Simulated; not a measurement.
System: MoS₂, space group P6_3/mmc (No. 194).

The given structure:
```yaml
crystal:
  lattice:
    - [3.16100, 0.00000, 0.00000]
    - [-1.58050, 2.73750, 0.00000]
    - [0.00000, 0.00000, 12.29500]
  atoms:
    - { symbol: Mo, position: [0.33333, 0.66667, 0.25000] }
    - { symbol: Mo, position: [0.66667, 0.33333, 0.75000] }
    - { symbol: S, position: [0.33333, 0.66667, 0.62750] }
    - { symbol: S, position: [0.66667, 0.33333, 0.12750] }
    - { symbol: S, position: [0.33333, 0.66667, 0.87250] }
    - { symbol: S, position: [0.66667, 0.33333, 0.37250] }
```

Input of one of the runs behind the figure:
```
crystal:
  lattice:
    - [3.1715033452, 0.0, 0.0]
    - [-1.5857516726, 2.7466024651, 0.0]
    - [0.0, 0.0, 12.3358474762]
  atoms:
    - { symbol: Mo, position: [0.3333333333, 0.6666666667, 0.25] }
    - { symbol: Mo, position: [0.6666666667, 0.3333333333, 0.75] }
    - { symbol: S, position: [0.3333333333, 0.6666666667, 0.6275] }
    - { symbol: S, position: [0.6666666667, 0.3333333333, 0.1275] }
    - { symbol: S, position: [0.3333333333, 0.6666666667, 0.8725] }
    - { symbol: S, position: [0.6666666667, 0.3333333333, 0.3725] }
kpoints:
  mp_grid: { grid: [10, 10, 3] }
scf:
  occupations: { method: fermi_dirac, width: 0.03 }
hamiltonian:
  xc: pbe
  pseudopotentials: { kind: paw }
output:
  forces: true
  stress: true
  eigenvalues: true
  efg: { contact_densities: true }
```

Launched with:
```bash
dft run input.yaml --threads 2 --pin off --max-ram 6144MiB --backend cpu --events-out ev --progress --plain --runs-dir out
```

How it was computed, with an electronic-structure code: periodic Kohn-Sham DFT of a crystal at fixed atoms, scaled to the stated factor times the given cell; pressure positive in compression. Level: PBE.

| setting | value |
| --- | --- |
| method | frozen-core PAW |
| relativity | scalar |
| k mesh | 10×10×3 |
| occupations | Fermi–Dirac |
| smearing width | 0.03 eV |
| wave cutoff | 420 eV |
| PAW set | soft_2 |

V(given) is 17.73 Å³/atom.

What does the calculation give for the pressure against V/V(given)? The V/V(given) takes the values 0.94, 0.98, 1.01, 1.04.

The pressure falls from 21.2 GPa at V/V(given) 0.94 to 2.5 GPa at 1.04.

```json
{"V/V(given)": "0.94", "pressure (GPa)": "21.2"}
{"V/V(given)": "0.98", "pressure (GPa)": "12.6"}
{"V/V(given)": "1.01", "pressure (GPa)": "7.2"}
{"V/V(given)": "1.04", "pressure (GPa)": "2.5"}
```

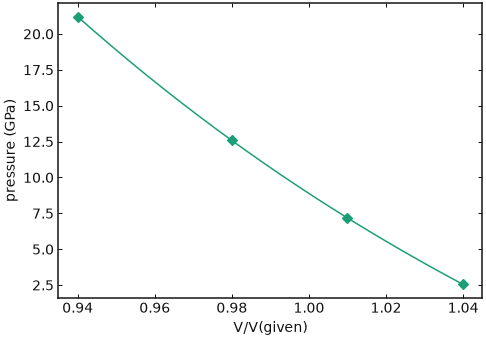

Caveats: field gradient without spin-orbit coupling on heavy atoms; the volumes run don't bracket the minimum of the energy, so any equilibrium value is extrapolated; the atomic fractions, and in a volume scan the shape, are frozen while scaling, which makes layered, chain and framework solids too stiff.

Cost: 4 timed runs behind this (inputs of 6 atoms) needed 2.9 to 4.2 s of wall time each, on 2 threads of Intel Xeon Platinum 8488C (Sapphire Rapids). The hosts were shared, so the times are rough. The program was a development build.
